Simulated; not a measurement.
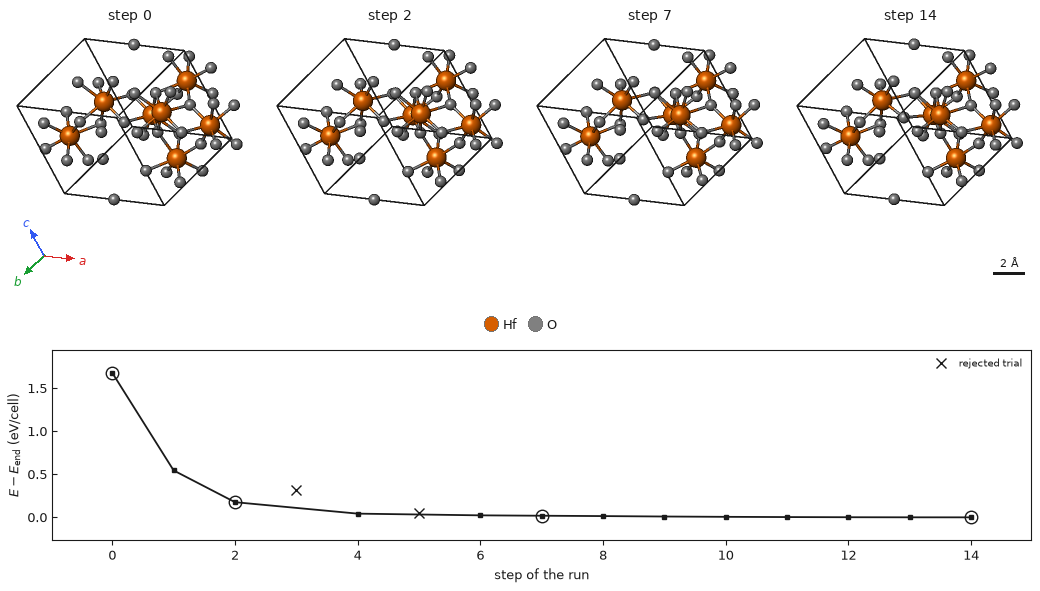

Frames of a relaxation of a defect cell of composition Hf7O16, marked on the history of the run. Style: ball-and-stick. Shown: the cell of the calculation (origin shifted), from a free direction.

Case: Hf vacancy (site e), charge +0, atoms relaxed at the host's cell.

All numbers below come from DFT PBE, scalar-relativistic, plane waves, PAW. Settings: plane-wave cutoff 420 eV; k-point mesh 2 × 2 × 2; occupations gaussian; smearing width 0.01 eV; mesh shifted by (0.5, 0.5, 0.5); collinear spin; atoms relaxed in a fixed cell; force threshold 0.025 eV/Å; at most 45 steps.

> Describe the path.

An O atom moves most: 0.34 Å along [−2 −3 1]. By element the largest moves are O 0.34 Å, Hf 0.24 Å. The cell stays as it was. Among the contacts that change: Hf–O 2.309 → 2.073 Å, Hf–O 2.268 → 2.068 Å, Hf–Hf 3.438 → 3.617 Å, Hf–O 2.150 → 2.318 Å. Among the angles between lasting bonds that change: Hf–O–Hf 100.2° → 110.8°, Hf–O–Hf 145.8° → 156.0°, Hf–O–Hf 110.5° → 118.8°. Over 12 accepted moves (14 points after the start) the energy falls by 1.679 eV per cell of the calculation. Largest force component: 2 eV/Å at the start, 0.015 eV/Å at the end. The line search rejected the trial steps at points 3, 5 of the run, counted from 0. Cost: 6.9 min on 4 threads of Intel(R) Xeon(R) Platinum 8259CL CPU @ 2.50GHz (Skylake/Cascade Lake), with other jobs on the host, peak memory 1.4 GiB. From step 0 to 2: an O atom moves most (0.28 Å), energy −1.503 eV per cell of the calculation. From step 2 to 7: an O atom moves most (0.15 Å), energy −0.157 eV per cell of the calculation. From step 7 to 14: an O atom moves most (0.22 Å), energy −18.9 meV per cell of the calculation.

```tsv
step	E − E(0), meV/atom	largest force component, eV/Å	note
0	0.00	2.0363	
1	-49.30	1.0300	
2	-65.34	0.9096	
3	-59.09	1.6543	rejected
4	-71.13	0.2369	
5	-70.96	0.2573	rejected
6	-71.99	0.0585	
7	-72.19	0.0743	
8	-72.37	0.0750	
9	-72.58	0.1175	
10	-72.74	0.0597	
11	-72.86	0.0589	
12	-72.95	0.0325	
13	-72.99	0.0331	
14	-73.01	0.0148
```

Limits of the set-up: the k-point mesh may be coarse for a cell with partly filled bands; the periodic images lie only 6.8 Å apart, so the values are limited by the cell's size.
